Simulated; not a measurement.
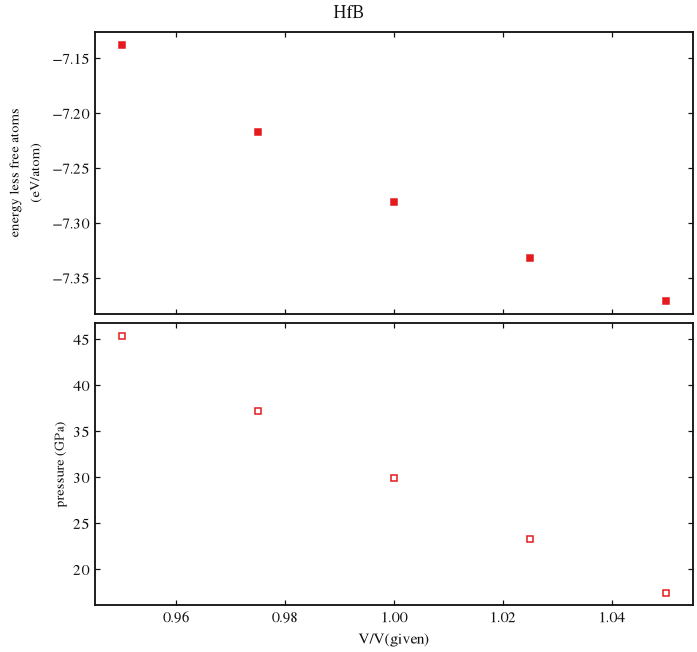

The figure shows the energy less free atoms and pressure against V/V(given) for HfB, space group Fm-3m (No. 225).

Cell as given: a = 3.267 Å, b = 3.267 Å, c = 3.267 Å, α = 60.00°, β = 60.00°, γ = 60.00°; 2 atoms.

How it was computed, with an electronic-structure code: periodic Kohn-Sham DFT of a crystal at fixed atoms, scaled to the stated factor times the given cell; pressure positive in compression, energy less spherical unpolarised free atoms. Level: PBE.

method all-electron LAPW; relativity scalar; k mesh 15×15×15; occupations Fermi–Dirac; smearing width 0.05 eV; basis error target 0.25 (meV/atom); nucleus Gaussian.

V(given) is 12.33 Å³/atom.

Tabulate the plotted points.

| V/V(given) | energy less free atoms (eV/atom) | pressure (GPa) |
| --- | --- | --- |
| 0.950 | −7.1376 | 45.3 |
| 0.975 | −7.2168 | 37.2 |
| 1.000 | −7.2812 | 29.9 |
| 1.025 | −7.3323 | 23.3 |
| 1.050 | −7.3714 | 17.5 |

Limits of the calculation: no spin-orbit coupling on heavy atoms; the volumes run don't bracket the minimum of the energy, so any equilibrium value is extrapolated.

Cost: 5 timed runs behind this (inputs of 2 atoms) needed 28 to 38 s of wall time each (median 31 s), on one thread (processor not recorded). The program was a development build.
